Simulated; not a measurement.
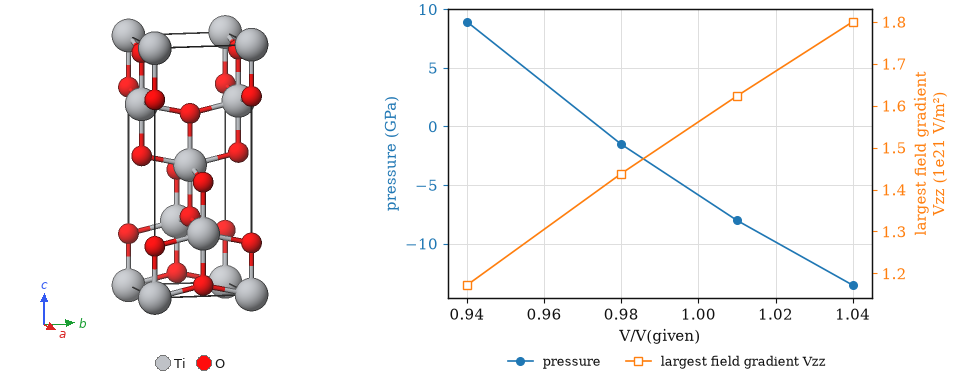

Plotted: pressure and largest field gradient Vzz against V/V(given) for TiO₂, space group I4_1/amd (No. 141). The conventional cell is drawn beside the plot.

Cell as given: a = 5.458 Å, b = 5.458 Å, c = 5.458 Å, α = 139.43°, β = 139.43°, γ = 58.73°; 6 atoms.

Calculation: periodic Kohn-Sham DFT of a crystal at fixed atoms, scaled to the stated factor times the given cell; pressure positive in compression. Level: LDA.

```csv
setting,value
method,frozen-core PAW
relativity,scalar
k mesh,13×13×13
occupations,Fermi–Dirac
smearing width,0.08 eV
wave cutoff,420 eV
PAW set,soft_2
```

V(given) is 11.36 Å³/atom.

The numbers behind the figure:

| V/V(given) | pressure (GPa) | largest field gradient Vzz (1e21 V/m²) |
| --- | --- | --- |
| 0.94 | 8.9 | 1.172 |
| 0.98 | −1.5 | 1.438 |
| 1.01 | −8.0 | 1.623 |
| 1.04 | −13.5 | 1.800 |

Note: PAW files made with PBE; the atomic fractions, and in a volume scan the shape, are frozen while scaling, which makes layered, chain and framework solids too stiff.

Run times: 4 timed runs behind this (inputs of 6 atoms) needed 6.3 to 8.2 s of wall time each, on 2 threads of Intel Xeon 6975P-C (Granite Rapids). Launch command: `dft run input.yaml --threads 2 --pin off --max-ram 8192MiB --backend cpu --events-out ev --progress --plain --runs-dir out`. The hosts were shared with other jobs. The program was a development build.
